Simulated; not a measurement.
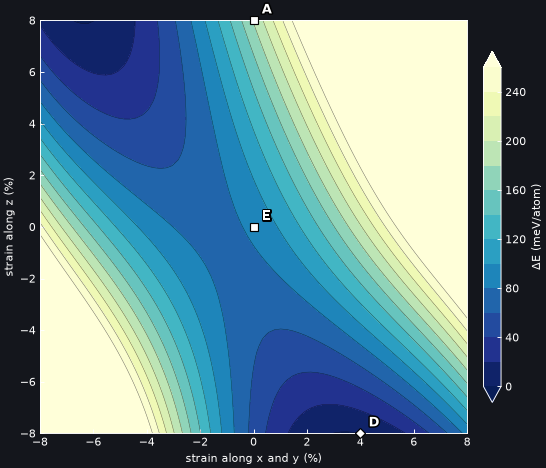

Ta (Fm-3m, No. 225; 1 atom in the cell). 
- The cell is strained homogeneously, by one strain along x and y and another along z, with fractional coordinates fixed (x, y and z along the cube axes).
- First axis: strain along x and y. Second axis: strain along z.
- The grid has 5 × 5 points.
- Points are written as (first, second).
- All energies are given in meV/atom relative to the lowest grid point.
- The reference cell is the one listed in the database, not relaxed at this level.
- Level of theory: DFT PBEsol, scalar-relativistic, plane waves, PAW. Settings: cutoff 420 eV, k-mesh 20×20×20, gaussian smearing 0.15 eV, no spin polarisation.

In the figure: filled contours, one colour for all values above the top of the scale, lettered points. Between grid points the surface is interpolated.

Rank the lettered points by energy, lowest first.

Answer. D (0 meV/atom), E (85 meV/atom), A (182 meV/atom).
